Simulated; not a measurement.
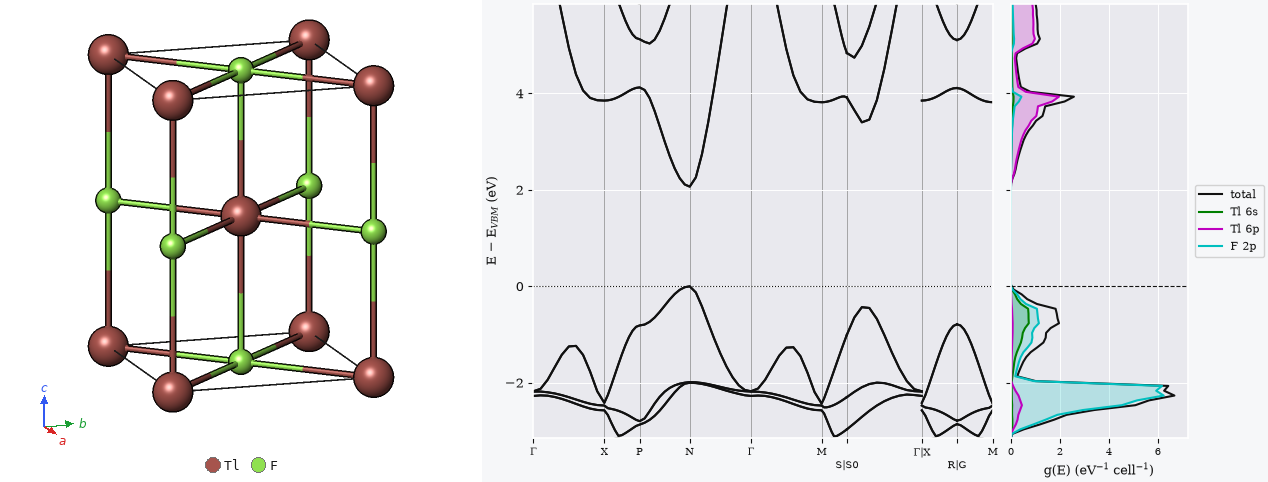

Band structure and density of states, beside the structure. Energies are counted from the top of the valence band. The partial curves are projected on Löwdin-orthogonalised atomic shells.

The material is TlF, space group I4/mmm, 2 atoms in the cell, TlF type.

Computed with an electronic-structure code: DFT PBE, spin-orbit coupling, plane waves, PAW, 8×8×8 k mesh, 420 eV cutoff.

Read off the fundamental gap and say whether it is direct.

Answer. The material is gapped. The gap along this path is 2.07 eV and direct: both edges lie at N.

Where is the tallest peak in the window, and which states make it?

Answer. The tallest peak in the window is at −2.3 eV; by projected weight it is F 2p almost alone.

What are the direct gaps at M, P and N?

Answer. The direct gaps are 6.25 eV at M, 4.94 eV at P and 2.07 eV at N.

What is the character of the states on either side of the gap?

Answer. By projected weight, the top eV of the valence band is F 2p (60 %) and Tl 6s (35 %); the bottom eV of the conduction band is Tl 6p (85 %).

Time and hardware: the run behind this (2 atoms in its input, 2 SCF iterations) took 19 s of wall time on 4 threads of Arm Neoverse V2, with a peak memory of 0.64 GiB. The host was shared, so the time is rough. The program was a development build.
